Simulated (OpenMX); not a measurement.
**A series of single points on I**

System: I (1 atom in the cell).
Method: Kohn-Sham DFT of a periodic cell, PBE, OpenMX 2013 PBE set, no spin polarisation (OpenMX 3.8.5).

The 7 runs differ only in the geometry, by an even scaling of the cell at fixed fractional positions. The structure derives from a Materials Project entry.

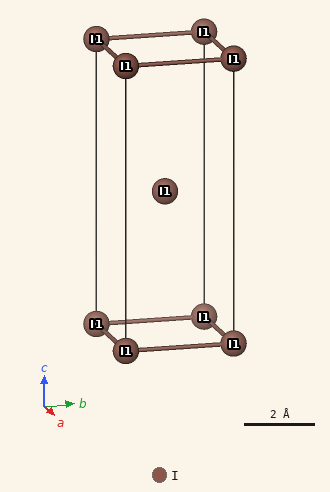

Figure 1. The structure of run 4 (ball-and-stick view of the cell 2 times as large as that of the calculation, set on its symmetry axes, seen slightly off an axis; atoms are numbered from 1 in the order of the input).

**Input of run 4**
```
System.CurrrentDirectory             ./
System.Name                          I
DATA.PATH                            ./DFT_DATA13
level.of.stdout                      1
level.of.fileout                     0
Species.Number                       1
<Definition.of.Atomic.Species
  I   I7.0-s3p2d2f1          I_PBE13
Definition.of.Atomic.Species>

Atoms.Number                         1
Atoms.SpeciesAndCoordinates.Unit     FRAC
<Atoms.SpeciesAndCoordinates
    1  I     0.0000000000    0.0000000000    0.0000000000   3.500  3.500
Atoms.SpeciesAndCoordinates>

Atoms.UnitVectors.Unit               Ang
<Atoms.UnitVectors
    -1.6174560000    1.6174560000    4.2648080000
     1.6174560000   -1.6174560000    4.2648080000
     1.6174560000    1.6174560000   -4.2648080000
Atoms.UnitVectors>

scf.XcType                           GGA-PBE
scf.SpinPolarization                 off
scf.ElectronicTemperature            580.226
scf.energycutoff                     260.0
scf.maxIter                          100
scf.EigenvalueSolver                 band
scf.Kgrid                            11 11 11
scf.Mixing.Type                      rmm-diisk
scf.Init.Mixing.Weight               0.05
scf.Min.Mixing.Weight                0.001
scf.Max.Mixing.Weight                0.3
scf.Mixing.History                   25
scf.Mixing.StartPulay                8
scf.criterion                        1.0e-8
scf.stress.tensor                    on
MD.Type                              nomd
```

Command:
```bash
openmx I.dat -nt 1 > I.std
```

Lattice vectors (Å) and fractional positions of run 4:
```
  -1.617456    1.617456    4.264808
   1.617456   -1.617456    4.264808
   1.617456    1.617456   -4.264808
I   0.000000  0.000000  0.000000
```

Run 5 has the same physical settings and fractional positions; its lattice vectors (Å) are:
```
  -1.628168    1.628168    4.293053
   1.628168   -1.628168    4.293053
   1.628168    1.628168   -4.293053
```

**Results, with one run withheld**

```tsv
run	volume per atom (Å³)	free energy per atom, from the lowest run given (meV)
1	41.952	17.54
2	42.845	8.61
3	43.737	2.89
4	44.630	0.00
5	45.522	?
6	46.415	1.46
7	47.308	5.25
```

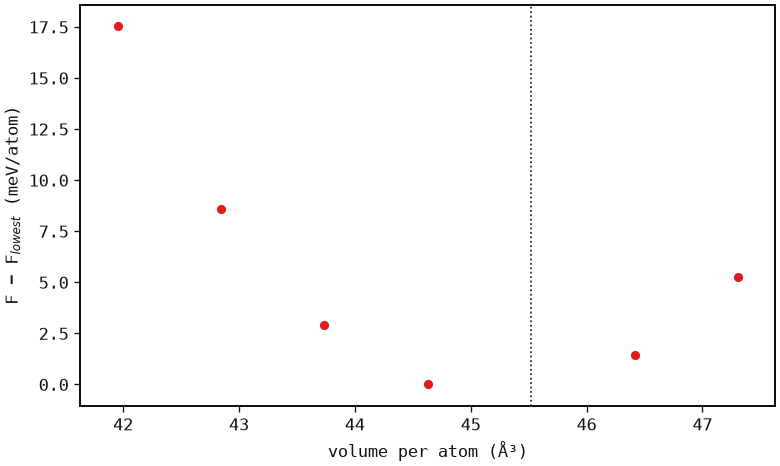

Figure 2. Free energy per atom of the runs given; the dotted line marks run 5.

Estimate the energy of run 5 from the others.

A cubic polynomial in V^(−2/3) (the Birch–Murnaghan form), fitted to the 6 runs given, misses them by under 0.01 meV per atom. With x = V^(−2/3) − 0.07973 Å⁻², it reads F = 0.44733 + 2042.8 x + 1.0974e+06 x² + 8.5538e+06 x³ (meV per atom). At run 5 it gives −0.38 meV per atom, and the run itself gives −0.39. The fit has its minimum at 45.217 Å³ per atom, where V d²F/dV² gives 21 GPa. Cell shape and fractional positions are held, so this is the stiffness under even scaling; the relaxed bulk modulus wasn't computed and can be far lower in a crystal of layers, chains or molecules like this one.

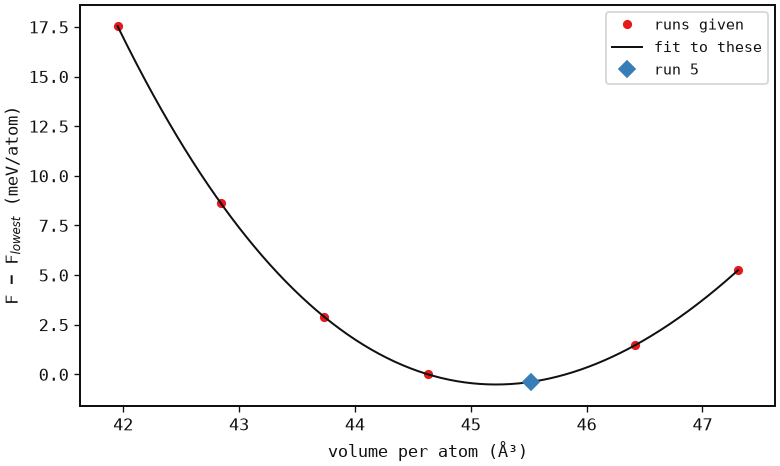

Figure 3. The fit and the withheld run.

**Some lines of the output (run 5)**
```
[...]
  Cell_Volume =    307.199924885461 (Bohr^3)
        Total energy (Hartree) at MD = 1
   kloop=0
   kloop=1
   kloop=665
```

Notes: The cell holds an odd number of electrons but the run has no spin polarisation, so it comes out as a metal. With a small basis of atomic orbitals these values can differ much from converged plane-wave results.

Timing: 7 timed runs behind this (PBE single point) needed 25 to 28 s of wall time each (median 27 s), on one thread of Arm Neoverse V1. The hosts were shared with other jobs, which can slow a run.
